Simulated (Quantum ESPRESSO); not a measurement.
## Run report: KBr, band-structure run (part 1 of 2)

The run: band-structure run of KBr (Fm-3m, 2 atoms in the cell). Method and program: Kohn-Sham DFT of a periodic cell, PBE, PseudoDojo 0.4.1 SR PBE standard, no spin polarisation (Quantum ESPRESSO 7.5).

The structure derives from an entry of the Crystallography Open Database.

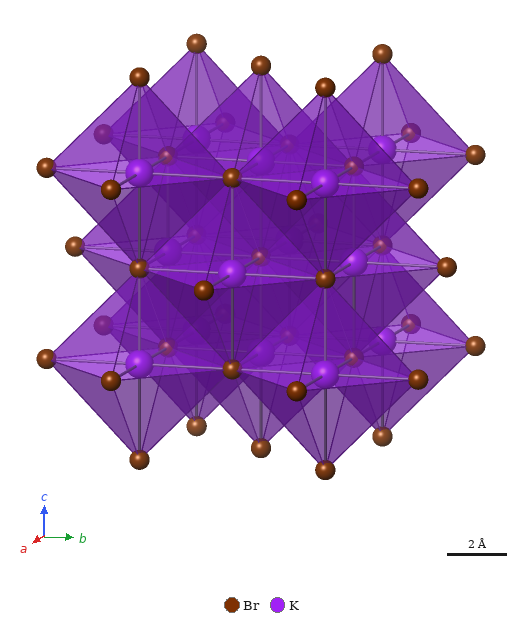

*The structure as given in the input (polyhedral view of the cell 4 times as large as that of the calculation, set on its symmetry axes, seen slightly off an axis; polyhedra are completed across the faces of the cell). An atom can appear more than once, as a periodic image.*

Key numbers

```tsv
quantity	value
outcome	converged
space group (tolerance 0.01 Å)	Fm-3m (225)
electrons treated	16
free energy	−1249.4961 eV
Fermi energy	2.692 eV
gap on the k-point mesh	4.44 eV
gap on the band path	4.44 eV
pressure	0.70 GPa
largest force (length of the vector)	under 0.001 eV/Å
hardware	1 thread of Arm Neoverse V1, 24 GiB of memory available, shared host
wall time	2.4 min
peak memory	0.11 GiB
```

The input
```
&CONTROL
  calculation = 'scf'
  prefix = 'pwscf'
  outdir = './tmp'
  pseudo_dir = './pseudo'
  tprnfor = .true.
  tstress = .true.
  disk_io = 'low'
/
&SYSTEM
  ibrav = 0
  nat = 2
  ntyp = 2
  ecutwfc = 74
  nbnd = 14
  occupations = 'smearing'
  smearing = 'fd'
  degauss = 0.00367493
/
&ELECTRONS
  conv_thr = 4d-10
  electron_maxstep = 120
  mixing_beta = 0.5
/
ATOMIC_SPECIES
Br    79.9040 Br.upf
K     39.0983 K.upf
CELL_PARAMETERS bohr
   0.0000000000    6.2360962113    6.2360962113
   6.2360962113    0.0000000000    6.2360962113
   6.2360962113    6.2360962113    0.0000000000
ATOMIC_POSITIONS bohr
Br     6.2360962113    6.2360962113    6.2360962113
K      0.0000000000    0.0000000000    0.0000000000
K_POINTS automatic
7 7 7 0 0 0
```

File pp_density.in
```
&INPUTPP
  prefix = 'pwscf'
  outdir = './tmp'
  filplot = 'density.dat'
  plot_num = 0
/
&PLOT
  nfile = 1
  filepp(1) = 'density.dat'
  iflag = 3
  output_format = 6
  fileout = 'density.cube'
/
```

File pp_potential.in
```
&INPUTPP
  prefix = 'pwscf'
  outdir = './tmp'
  filplot = 'potential.dat'
  plot_num = 11
/
&PLOT
  nfile = 1
  filepp(1) = 'potential.dat'
  iflag = 3
  output_format = 6
  fileout = 'potential.cube'
/
```

File pp_elf.in
```
&INPUTPP
  prefix = 'pwscf'
  outdir = './tmp'
  filplot = 'elf.dat'
  plot_num = 8
/
&PLOT
  nfile = 1
  filepp(1) = 'elf.dat'
  iflag = 3
  output_format = 6
  fileout = 'elf.cube'
/
```

File bands.in
```
&CONTROL
  calculation = 'bands'
  prefix = 'pwscf'
  outdir = './tmp'
  pseudo_dir = './pseudo'
  disk_io = 'low'
  verbosity = 'high'
/
&SYSTEM
  ibrav = 0
  nat = 2
  ntyp = 2
  ecutwfc = 74
  nbnd = 14
  occupations = 'smearing'
  smearing = 'fd'
  degauss = 0.00367493
/
&ELECTRONS
  conv_thr = 1d-08
  electron_maxstep = 120
  mixing_beta = 0.5
  diago_full_acc = .true.
  startingwfc = 'random'
/
ATOMIC_SPECIES
Br    79.9040 Br.upf
K     39.0983 K.upf
CELL_PARAMETERS bohr
   0.0000000000    6.2360962113    6.2360962113
   6.2360962113    0.0000000000    6.2360962113
   6.2360962113    6.2360962113    0.0000000000
ATOMIC_POSITIONS bohr
Br     6.2360962113    6.2360962113    6.2360962113
K      0.0000000000    0.0000000000    0.0000000000
K_POINTS crystal
60
 0.0000000000  0.0000000000  0.0000000000 1
 0.0625000000  0.0000000000  0.0625000000 1
 0.1250000000  0.0000000000  0.1250000000 1
 0.1875000000  0.0000000000  0.1875000000 1
 0.2500000000  0.0000000000  0.2500000000 1
 0.3125000000  0.0000000000  0.3125000000 1
 0.3750000000  0.0000000000  0.3750000000 1
 0.4375000000  0.0000000000  0.4375000000 1
 0.5000000000  0.0000000000  0.5000000000 1
 0.5000000000  0.0625000000  0.5625000000 1
 0.5000000000  0.1250000000  0.6250000000 1
 0.5000000000  0.1875000000  0.6875000000 1
 0.5000000000  0.2500000000  0.7500000000 1
 0.4375000000  0.3125000000  0.7500000000 1
 0.3750000000  0.3750000000  0.7500000000 1
 0.3375000000  0.3375000000  0.6750000000 1
 0.3000000000  0.3000000000  0.6000000000 1
 0.2625000000  0.2625000000  0.5250000000 1
 0.2250000000  0.2250000000  0.4500000000 1
 0.1875000000  0.1875000000  0.3750000000 1
 0.1500000000  0.1500000000  0.3000000000 1
 0.1125000000  0.1125000000  0.2250000000 1
 0.0750000000  0.0750000000  0.1500000000 1
 0.0375000000  0.0375000000  0.0750000000 1
 0.0000000000  0.0000000000  0.0000000000 1
 0.0625000000  0.0625000000  0.0625000000 1
 0.1250000000  0.1250000000  0.1250000000 1
 0.1875000000  0.1875000000  0.1875000000 1
 0.2500000000  0.2500000000  0.2500000000 1
 0.3125000000  0.3125000000  0.3125000000 1
 0.3750000000  0.3750000000  0.3750000000 1
 0.4375000000  0.4375000000  0.4375000000 1
 0.5000000000  0.5000000000  0.5000000000 1
 0.5250000000  0.4500000000  0.5250000000 1
 0.5500000000  0.4000000000  0.5500000000 1
 0.5750000000  0.3500000000  0.5750000000 1
 0.6000000000  0.3000000000  0.6000000000 1
 0.6250000000  0.2500000000  0.6250000000 1
 0.5833333333  0.2500000000  0.6666666667 1
 0.5416666667  0.2500000000  0.7083333333 1
 0.5000000000  0.2500000000  0.7500000000 1
 0.5000000000  0.2857142857  0.7142857143 1
 0.5000000000  0.3214285714  0.6785714286 1
 0.5000000000  0.3571428571  0.6428571429 1
 0.5000000000  0.3928571429  0.6071428571 1
 0.5000000000  0.4285714286  0.5714285714 1
 0.5000000000  0.4642857143  0.5357142857 1
 0.5000000000  0.5000000000  0.5000000000 1
 0.4821428571  0.4821428571  0.5357142857 1
 0.4642857143  0.4642857143  0.5714285714 1
 0.4464285714  0.4464285714  0.6071428571 1
 0.4285714286  0.4285714286  0.6428571429 1
 0.4107142857  0.4107142857  0.6785714286 1
 0.3928571429  0.3928571429  0.7142857143 1
 0.3750000000  0.3750000000  0.7500000000 1
 0.6250000000  0.2500000000  0.6250000000 1
 0.5937500000  0.1875000000  0.5937500000 1
 0.5625000000  0.1250000000  0.5625000000 1
 0.5312500000  0.0625000000  0.5312500000 1
 0.5000000000  0.0000000000  0.5000000000 1
```

Command:
```bash
OMP_NUM_THREADS=1 pw.x -in pw.in > pw.out
OMP_NUM_THREADS=1 pp.x -in pp_density.in > pp_density.out
OMP_NUM_THREADS=1 pp.x -in pp_potential.in > pp_potential.out
OMP_NUM_THREADS=1 pp.x -in pp_elf.in > pp_elf.out
OMP_NUM_THREADS=1 pw.x -in bands.in > bands.out
```

The program's output
```
This program is part of the open-source Quantum ESPRESSO suite
     for quantum simulation of materials; please cite
         "P. Giannozzi et al., J. Phys.:Condens. Matter 21 395502 (2009);
         "P. Giannozzi et al., J. Phys.:Condens. Matter 29 465901 (2017);
         "P. Giannozzi et al., J. Chem. Phys. 152 154105 (2020);
          URL
     in publications or presentations arising from this work. More details at

     Message from routine setup:
     using ibrav=0 with symmetry is DISCOURAGED, use correct ibrav instead

     G-vector sticks info
     --------------------
     sticks:   dense  smooth     PW     G-vecs:    dense   smooth      PW
     Sum        1585    1585    451                41655    41655    6375

     Using Slab Decomposition

     bravais-lattice index     =            0
     lattice parameter (alat)  =       8.8192  a.u.
     unit-cell volume          =     485.0298 (a.u.)^3
     number of atoms/cell      =            2
     number of atomic types    =            2
     number of electrons       =        16.00
     number of Kohn-Sham states=           14
     kinetic-energy cutoff     =      74.0000  Ry
     charge density cutoff     =     296.0000  Ry
     scf convergence threshold =      4.0E-10
     mixing beta               =       0.5000
     number of iterations used =            8  plain     mixing
     Exchange-correlation= PBE
                           (   1   4   3   4   0   0   0)

     celldm(1)=   8.819172  celldm(2)=   0.000000  celldm(3)=   0.000000
     celldm(4)=   0.000000  celldm(5)=   0.000000  celldm(6)=   0.000000

     crystal axes: (cart. coord. in units of alat)
               a(1) = (   0.000000   0.707107   0.707107 )
               a(2) = (   0.707107   0.000000   0.707107 )
               a(3) = (   0.707107   0.707107   0.000000 )

     reciprocal axes: (cart. coord. in units 2 pi/alat)
               b(1) = ( -0.707107  0.707107  0.707107 )
               b(2) = (  0.707107 -0.707107  0.707107 )
               b(3) = (  0.707107  0.707107 -0.707107 )

     PseudoPot. # 1 for Br read from file:
     Br.upf
     Pseudo is Norm-conserving + core correction, Zval =  7.0
     Generated using ONCVPSP code by D. R. Hamann
     Using radial grid of 1098 points,  6 beta functions with:
                l(1) =   0
                l(2) =   0
                l(3) =   1
                l(4) =   1
                l(5) =   2
                l(6) =   2

     PseudoPot. # 2 for K  read from file:
     K.upf
     Pseudo is Norm-conserving + core correction, Zval =  9.0
     Generated using ONCVPSP code by D. R. Hamann
     Using radial grid of 2222 points,  6 beta functions with:
                l(1) =   0
                l(2) =   0
                l(3) =   1
                l(4) =   1
                l(5) =   2
                l(6) =   2

     atomic species   valence    mass     pseudopotential
     Br                7.00    79.90400     Br( 1.00)
     K                 9.00    39.09830     K ( 1.00)

     48 Sym. Ops., with inversion, found

   Cartesian axes

     site n.     atom                  positions (alat units)
         1        Br     tau(   1) = (   0.7071068   0.7071068   0.7071068  )
         2        K      tau(   2) = (   0.0000000   0.0000000   0.0000000  )

     number of k points=    20  Fermi-Dirac smearing, width (Ry)=  0.0037
                       cart. coord. in units 2pi/alat
        k(    1) = (   0.0000000   0.0000000   0.0000000), wk =   0.0058309
        k(    2) = (   0.1010153   0.1010153  -0.1010153), wk =   0.0466472
        k(    3) = (   0.2020305   0.2020305  -0.2020305), wk =   0.0466472
        k(    4) = (   0.3030458   0.3030458  -0.3030458), wk =   0.0466472
        k(    5) = (   0.2020305  -0.0000000   0.0000000), wk =   0.0349854
        k(    6) = (   0.3030458   0.1010153  -0.1010153), wk =   0.1399417
        k(    7) = (   0.4040610   0.2020305  -0.2020305), wk =   0.1399417
        k(    8) = (  -0.2020305  -0.4040610   0.4040610), wk =   0.1399417
        k(    9) = (  -0.1010153  -0.3030458   0.3030458), wk =   0.1399417
        k(   10) = (  -0.0000000  -0.2020305   0.2020305), wk =   0.0699708
        k(   11) = (   0.4040610  -0.0000000   0.0000000), wk =   0.0349854
        k(   12) = (   0.5050763   0.1010153  -0.1010153), wk =   0.1399417
        k(   13) = (  -0.1010153  -0.5050763   0.5050763), wk =   0.1399417
        k(   14) = (   0.0000000  -0.4040610   0.4040610), wk =   0.0699708
        k(   15) = (   0.6060915  -0.0000000   0.0000000), wk =   0.0349854
        k(   16) = (  -0.0000000  -0.6060915   0.6060915), wk =   0.0699708
        k(   17) = (   0.4040610   0.2020305   0.0000000), wk =   0.1399417
        k(   18) = (  -0.2020305  -0.4040610   0.6060915), wk =   0.2798834
        k(   19) = (  -0.1010153  -0.5050763   0.7071068), wk =   0.1399417
        k(   20) = (   0.0000000  -0.4040610   0.6060915), wk =   0.1399417

     Dense  grid:    41655 G-vectors     FFT dimensions: (  50,  50,  50)

     Initial potential from superposition of free atoms

     starting charge      15.9807, renormalised to      16.0000
     Starting wfcs are    9 randomized atomic wfcs +    5 random wfcs

     Self-consistent Calculation

     iteration #  1     ecut=    74.00 Ry     beta= 0.50
     Davidson diagonalization with overlap
     ethr =  1.00E-02,  avg # of iterations =  7.2

     Threshold (ethr) on eigenvalues was too large:
     Diagonalizing with lowered threshold

     Davidson diagonalization with overlap
     ethr =  2.96E-04,  avg # of iterations =  5.2

     total energy              =     -91.82649893 Ry
     estimated scf accuracy    <       0.04586364 Ry

     iteration #  2     ecut=    74.00 Ry     beta= 0.50
     Davidson diagonalization with overlap
     ethr =  2.87E-04,  avg # of iterations =  2.5

     total energy              =     -91.83572025 Ry
     estimated scf accuracy    <       0.00224204 Ry

     iteration #  3     ecut=    74.00 Ry     beta= 0.50
     Davidson diagonalization with overlap
     c_bands:  1 eigenvalues not converged
     ethr =  1.40E-05,  avg # of iterations =  9.5

     total energy              =     -91.83620011 Ry
     estimated scf accuracy    <       0.00055631 Ry

     iteration #  4     ecut=    74.00 Ry     beta= 0.50
     Davidson diagonalization with overlap
     ethr =  3.48E-06,  avg # of iterations =  4.2

     total energy              =     -91.83626739 Ry
     estimated scf accuracy    <       0.00001118 Ry

     iteration #  5     ecut=    74.00 Ry     beta= 0.50
     Davidson diagonalization with overlap
     ethr =  6.99E-08,  avg # of iterations =  2.5

     total energy              =     -91.83627234 Ry
     estimated scf accuracy    <       0.00000137 Ry

     iteration #  6     ecut=    74.00 Ry     beta= 0.50
     Davidson diagonalization with overlap
     ethr =  8.57E-09,  avg # of iterations =  2.3

     total energy              =     -91.83627274 Ry
     estimated scf accuracy    <       0.00000009 Ry

     iteration #  7     ecut=    74.00 Ry     beta= 0.50
     Davidson diagonalization with overlap
     ethr =  5.46E-10,  avg # of iterations =  3.2
```
